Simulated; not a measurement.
Structure data:

```cif
data_structure
_symmetry_space_group_name_H-M 'P 1'
_symmetry_Int_Tables_number 1
_cell_length_a 3.2640
_cell_length_b 3.2640
_cell_length_c 7.8610
_cell_angle_alpha 90.000
_cell_angle_beta 90.000
_cell_angle_gamma 90.000
_cell_volume 83.75
loop_
_atom_site_label
_atom_site_type_symbol
_atom_site_fract_x
_atom_site_fract_y
_atom_site_fract_z
_atom_site_occupancy
Si1 Si 0.00000 0.00000 0.33300 1
Si2 Si 0.50000 0.50000 0.16700 1
Mo1 Mo 0.00000 0.00000 0.00000 1
Si3 Si 0.50000 0.50000 0.83300 1
Si4 Si 0.00000 0.00000 0.66700 1
Mo2 Mo 0.50000 0.50000 0.50000 1
```

Question: Interpret the file: composition, symmetry and coordination.

Answer: The structure is one of Si2Mo. The symmetry is that of I4/mmm (No. 139), on a body-centred tetragonal lattice. Counting shared atoms by their share gives 4 Si, 2 Mo, or 6 atoms. Mo is surrounded by ten Si at 2.62 to 2.66 Å. Not all metal-metal contacts are counted. The bonds build a three-dimensional framework.

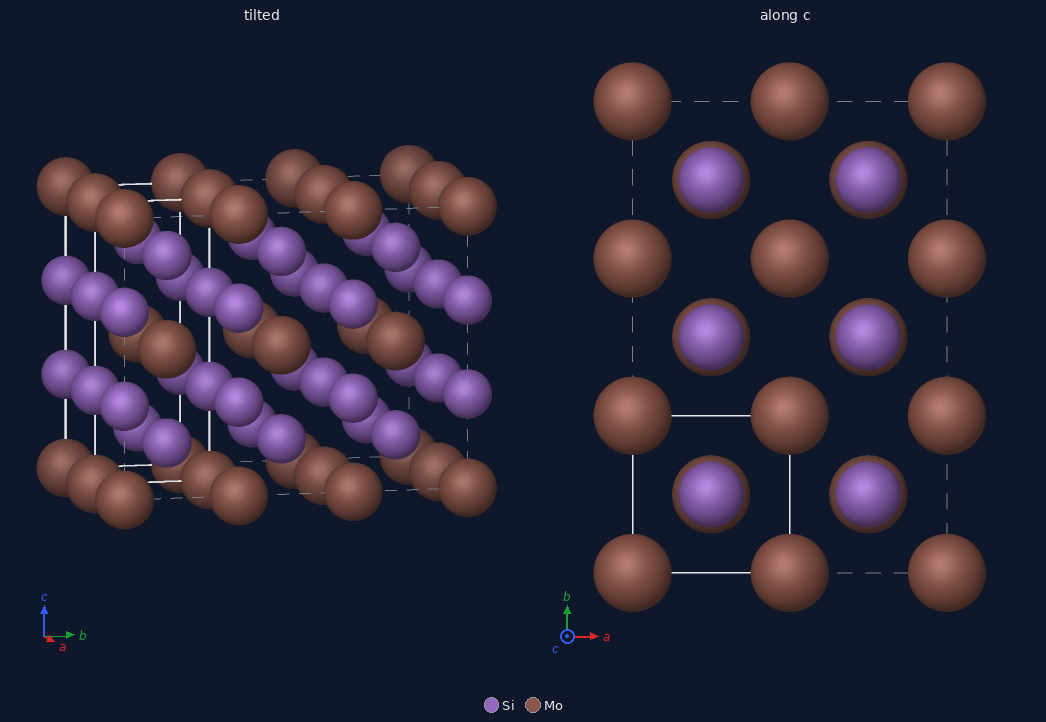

This spheres-only model is shown slightly off an axis and along the c axis. The solid frame is a single conventional unit cell within a 2×3×1 block.

The cell started as a structure as deposited in the Crystallography Open Database. The cell was then strained or its atoms displaced on purpose. It was the input of a calculation with the program.

At this level of theory the cell isn't at rest (stretched, at -10 GPa), so its distances can differ from those at equilibrium, the more so the softer the solid.

Time and hardware: the run behind this (3 atoms in its input) needed 41 s of wall time on one thread of Intel Xeon 6975P-C (Granite Rapids), with a peak memory of 1.3 GiB. Command: `dft run input.yaml --threads 1 --pin off --max-ram 6144MiB --backend cpu --events-out ev --progress --plain --runs-dir out`. The host was shared, and the program was a development build.
